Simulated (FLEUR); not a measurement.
System: TmSb, space group Fm-3m (No. 225).

Structure:
```xyz
2
Lattice="0.0000 3.0527 3.0527 3.0527 0.0000 3.0527 3.0527 3.0527 0.0000" Properties=species:S:1:pos:R:3 pbc="T T T"
Tm    3.0527    3.0527    3.0527
Sb    0.0000    0.0000    0.0000
```

Calculation (FLEUR MaX-R8.1 (later development tree)): all-electron LAPW DFT, collinear spins; energies at scaled volumes of the given cell, shape and fractions fixed, counted from the fit's minimum, third-order Birch-Murnaghan fit. Level: AM05, collinear spin.

k mesh 8×8×8; occupations Fermi–Dirac; smearing width 0.05 eV; potentials all electron; program settings basis FLAPW, kmax 4.1 1/bohr.

What does the calculation give for the energy against volume? The volume takes the values 26.74, 27.31, 28.45, 29.59, 30.15 Å³/atom.

A third-order Birch–Murnaghan fit gives V0 = 28.96 Å³/atom, B0 = 43.1 GPa and B′ = 6.0. The energy is 27.44 meV/atom at volume 26.74 Å³/atom and 6.02 meV/atom at 30.15 Å³/atom; the lowest computed point is at volume 28.45 Å³/atom (1.21 meV/atom).

| volume (Å³/atom) | energy (meV/atom) |
| --- | --- |
| 26.74 | 27.44 |
| 27.31 | 14.49 |
| 28.45 | 1.21 |
| 29.59 | 1.79 |
| 30.15 | 6.02 |

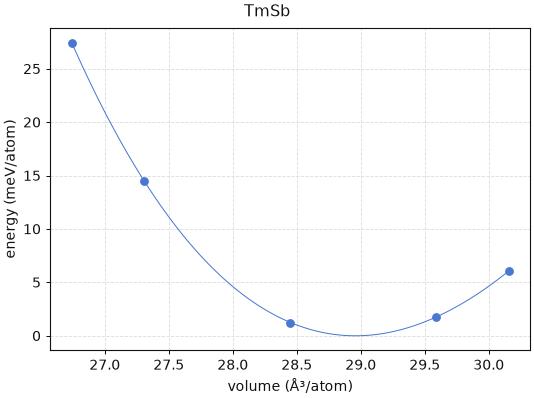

Keep in mind: may lie on a higher state.
